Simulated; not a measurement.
A periodic structure is given below.

```cif
data_structure
_symmetry_space_group_name_H-M 'P 1'
_symmetry_Int_Tables_number 1
_cell_length_a 5.9629
_cell_length_b 5.9629
_cell_length_c 5.9629
_cell_angle_alpha 90.000
_cell_angle_beta 90.000
_cell_angle_gamma 90.000
_cell_volume 212.01
loop_
_atom_site_label
_atom_site_type_symbol
_atom_site_fract_x
_atom_site_fract_y
_atom_site_fract_z
_atom_site_occupancy
Ce1 Ce 0.50000 0.00000 0.00000 1
As1 As 0.00000 0.00000 0.00000 1
Ce2 Ce 0.50000 0.50000 0.50000 1
As2 As 0.00000 0.50000 0.50000 1
Ce3 Ce 0.00000 0.00000 0.50000 1
As3 As 0.50000 0.00000 0.50000 1
Ce4 Ce 0.00000 0.50000 0.00000 1
As4 As 0.50000 0.50000 0.00000 1
```

> Work out the structure from the coordinates.

The formula is CeAs. Its lattice is face-centred cubic, its space group Fm-3m (No. 225). The prototype is rock salt (NaCl type). The cell has 8 atoms, namely 4 Ce, 4 As. The polyhedra are CeAs6 octahedra; they share corners and edges. Each Ce atom is coordinated by six As in an octahedral arrangement at 2.98 Å. Each As atom has six Ce in an octahedral arrangement at 2.98 Å around it. The bonds build a three-dimensional framework.

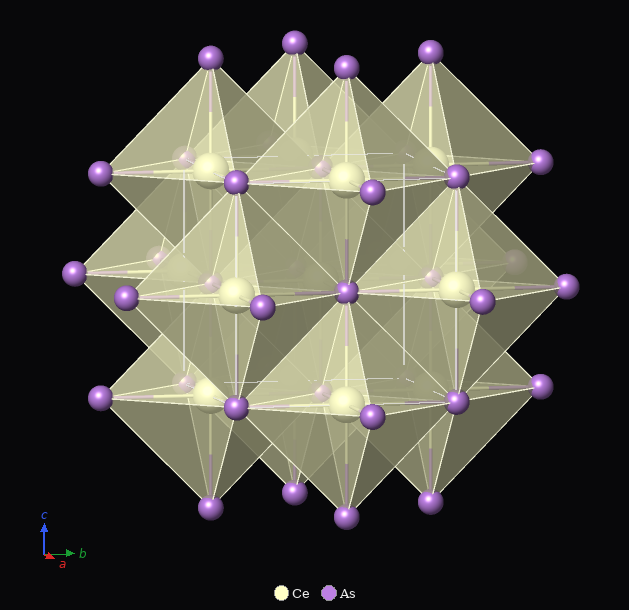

View slightly off an axis, drawn as a polyhedral model. Lines trace the edges of the conventional unit cell. Some neighbours outside the box are added. Colours: cerium light yellow, arsenic purple.

It goes back to a structure listed in the Materials Project. The cell was then strained or its atoms displaced on purpose. It went into a calculation with the program.

At this level of theory the cell isn't at rest (compressed, at 4 GPa), so its distances can differ from those at equilibrium, the more so the softer the solid.

Run time: the run behind this (2 atoms in its input) needed 47 s (wall time) on one thread (processor not recorded). The program was a development build.
